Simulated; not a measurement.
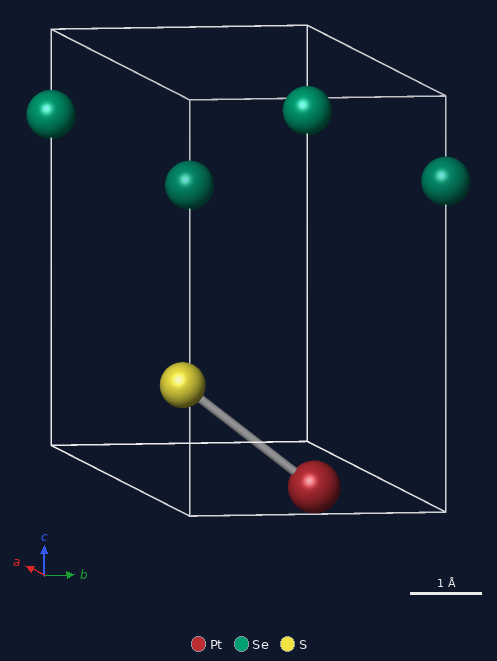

Normal modes of crystalline PtSeS, space group P3m1 (No. 156), at the zone centre. The picture is a ball-and-stick view of the cell of the calculation, seen from a free direction.

These are results of an electronic-structure code, DFT PBE, scalar-relativistic, plane waves, PAW, not measurements. Set-up: plane-wave cutoff 420 eV; k-point mesh 12 × 12 × 4; occupations fixed; no spin polarisation.

Frequencies are those without the non-analytic (LO–TO) term.

Question: Give the spectrum at this point.

Answer: The calculation's cell holds 3 atoms, so there are 6 optical modes, in 4 levels. The optical modes span 2E + 2A₁. No level is unstable.

```
level  symmetry  frequency (cm⁻¹)                    activity
    1         E               200  infrared- and Raman-active
    2        A₁               218  infrared- and Raman-active
    3         E               278  infrared- and Raman-active
    4        A₁               307  infrared- and Raman-active
```

The displacement patterns (one member of each degenerate set):

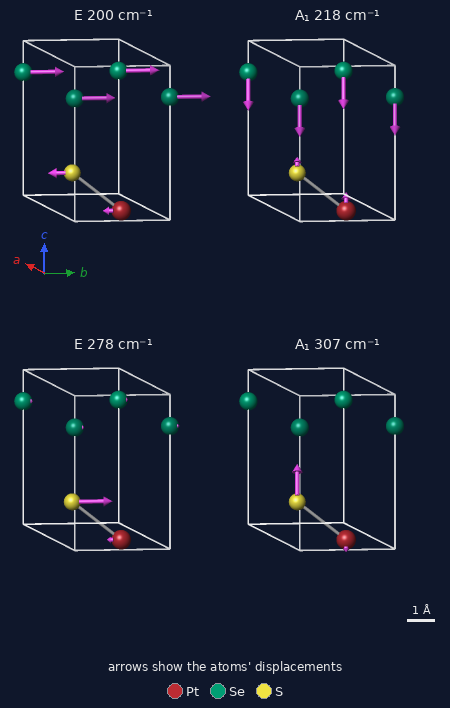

The PBE phonon run behind this took 6.3 min of wall time on one thread of Intel Xeon 6975P-C (Granite Rapids), with a peak memory of 1.3 GiB. Launch command: `dft run input.yaml --threads 1 --pin off --max-ram 2560MiB --backend cpu --events-out ev --progress --plain --runs-dir out`. The host was shared, so the time is rough. The program was a development build.
